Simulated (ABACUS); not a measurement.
**Energy of BN along an even scaling of the cell**

System: BN (R3m, 2 atoms in the cell).
Method: Kohn-Sham DFT of a periodic cell, PBEsol, PseudoDojo NC SR 0.4.1 PBEsol standard, no spin polarisation (ABACUS 3.10.1).

The 7 runs differ only in the geometry, by an even scaling of the cell at fixed fractional positions. The structure derives from a Materials Project entry.

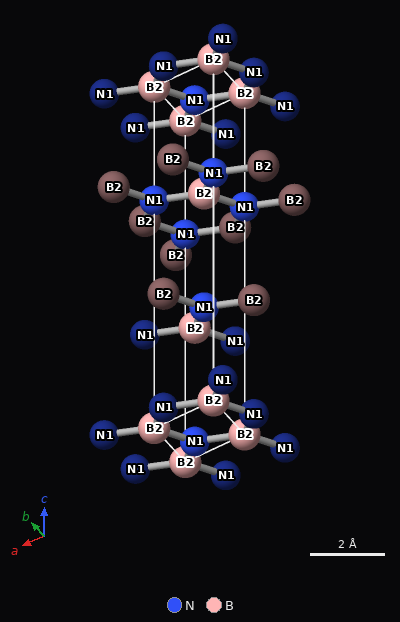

Figure 1. The structure of run 4 (ball-and-stick view of the cell 3 times as large as that of the calculation, set on its symmetry axes, seen at an oblique angle; neighbours outside the cell are drawn fainter; atoms are numbered from 1 in the order of the input). An atom can appear more than once, as a periodic image.

### Input of run 4
```
INPUT_PARAMETERS
suffix              BN
calculation         scf
basis_type          pw
pseudo_dir          ./
symmetry            1
dft_functional      pbesol
ecutwfc             84
pseudo_rcut         7
nspin               1
nbands              8
ks_solver           dav
smearing_method     fd
smearing_sigma      0.00367493
scf_thr             1e-08
scf_nmax            100
mixing_type         broyden
mixing_beta         0.7
cal_force           1
cal_stress          1
kpar                4
```

### File STRU of run 4
```
ATOMIC_SPECIES
N 14.0070 N.upf
B 10.8100 B.upf

LATTICE_CONSTANT
1.8897261246

LATTICE_VECTORS
1.2511217832 0.7223354983 3.3729344033
-1.2511217832 0.7223354983 3.3729344033
0.0000000000 -1.4446709966 3.3729344033

ATOMIC_POSITIONS
Direct

N
0.0
1
0.6672382000 0.6672382000 0.6672382000 1 1 1

B
0.0
1
0.0003288000 0.0003288000 0.0003288000 1 1 1
```

### File KPT of run 4
```
K_POINTS
0
Gamma
12 12 12 0 0 0
```

Command:
```bash
OMP_NUM_THREADS=1 mpirun -np 4 abacus > log
```

Lattice vectors (Å) and fractional positions of run 4:
```
   1.251122    0.722335    3.372934
  -1.251122    0.722335    3.372934
   0.000000   -1.444671    3.372934
N   0.667238  0.667238  0.667238
B   0.000329  0.000329  0.000329
```

Run 5 differs from it as follows:
```diff
-1.2511217832 0.7223354983 3.3729344033
--1.2511217832 0.7223354983 3.3729344033
-0.0000000000 -1.4446709966 3.3729344033
+1.2594075994 0.7271193165 3.3952723682
+-1.2594075994 0.7271193165 3.3952723682
+0.0000000000 -1.4542386330 3.3952723682
```

### Results, with one run withheld

| run | volume per atom (Å³) | free energy per atom, from the lowest run given (meV) | pressure (GPa) | gap on the mesh (eV) |
| --- | --- | --- | --- | --- |
| 1 | 8.596 | 31.15 | 17.83 | 4.28 |
| 2 | 8.779 | 14.32 | 11.74 | 4.25 |
| 3 | 8.962 | 4.13 | 6.19 | 4.23 |
| 4 | 9.145 | 0.00 | 1.12 | 4.21 |
| 5 | 9.328 | ? | ? | ? |
| 6 | 9.510 | 7.84 | −7.73 | 4.16 |
| 7 | 9.693 | 18.90 | −11.59 | 4.13 |

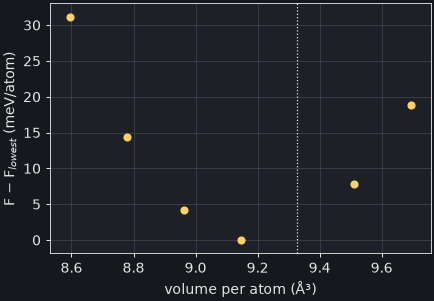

Figure 2. Free energy per atom of the runs given; the dotted line marks run 5.

Fit the runs given and predict run 5.

A cubic polynomial in V^(−2/3) (the Birch–Murnaghan form), fitted to the 6 runs given, misses them by under 0.01 meV per atom. With x = V^(−2/3) − 0.22941 Å⁻², it reads F = 0.47353 + 852.82 x + 2.9433e+05 x² − 2.9057e+05 x³ (meV per atom). At run 5 it gives 1.42 meV per atom, and the run itself gives 1.40. The slope of the fit gives a pressure −dF/dV of −3.52 GPa there, and the run prints −3.50 GPa. The fit has its minimum at 9.188 Å³ per atom, where V d²F/dV² gives 238 GPa. Cell shape and fractional positions are held, so this is the stiffness under even scaling; the relaxed bulk modulus wasn't computed and can be far lower in a crystal of layers, chains or molecules like this one. The gap on the mesh goes, without turning, from 4.28 eV in run 1 to 4.13 eV in run 7; run 5 has 4.18 eV. These are gaps of this functional on this mesh, which can miss the band edges; they aren't the measured gap.

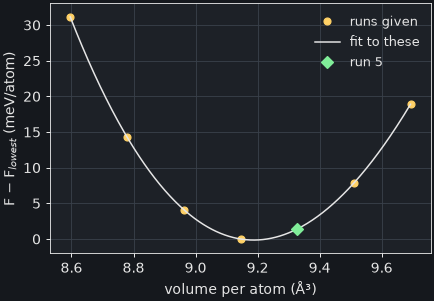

Figure 3. The fit and the withheld run.

### Some lines of the output (run 5)
```
[...]
                             Volume (A^3) = 18.6551
 E_Fermi        0.3445352305         4.6876422967
 E_Fermi        0.5214179029         7.0942545188
 E_Fermi        0.4942686842         6.7248704484
 E_Fermi        0.5139449815         6.9925802072
 E_Fermi        0.5136350935         6.9883639643
 E_Fermi        0.5143022250         6.9974407547
 E_Fermi        0.5137009585         6.9892601041
 E_KS(sigma->0) -26.7392608540       -363.8063079228
 E_Fermi        0.5137162033         6.9894675198
 final etot is -363.80630792 eV
 EFERMI = 6.9894675198 eV
 TOTAL-PRESSURE: -35.012728 KBAR
 !FINAL_ETOT_IS -363.8063079227726462 eV
```

Timing: 7 timed runs behind this (PBEsol equation of state; inputs of 2 atoms) needed 26 to 29 s of wall time each (median 28 s), on 4 MPI ranks of Intel Xeon Platinum 8259CL (Skylake/Cascade Lake). The hosts were shared with other jobs, which can slow a run.
